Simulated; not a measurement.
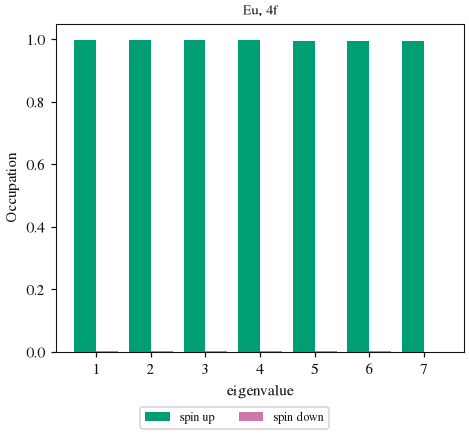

Write a caption with the findings.

Eigenvalues of the local occupation matrix of the f shell (Löwdin-orthogonalised atomic projectors). System: EuZn$_{2}$As$_{2}$, space group P-3m1 (No. 164), 5 atoms in the cell, EuZn2As2 type. Computed with an electronic-structure code: DFT PBE+U, scalar-relativistic, plane waves, PAW, Ueff = 6 eV on Eu f, spin-polarised, 8×8×4 k mesh, Gaussian smearing of 0.05 eV.

Counting eigenvalues over 0.6 as filled, Eu has 7 filled f states (f⁷), 7 up and 0 down; the eigenvalues sum to 7.0.

Spin-orbit coupling is left out, which matters for Eu. Open shells can settle in several states, and this one need not be the lowest.

Cost: the run behind this (5 atoms in its input, 3 SCF iterations) took 49 s of wall time on 4 threads of Arm Neoverse V2, with a peak memory of 1.5 GiB. The host was shared, and the program was a development build.
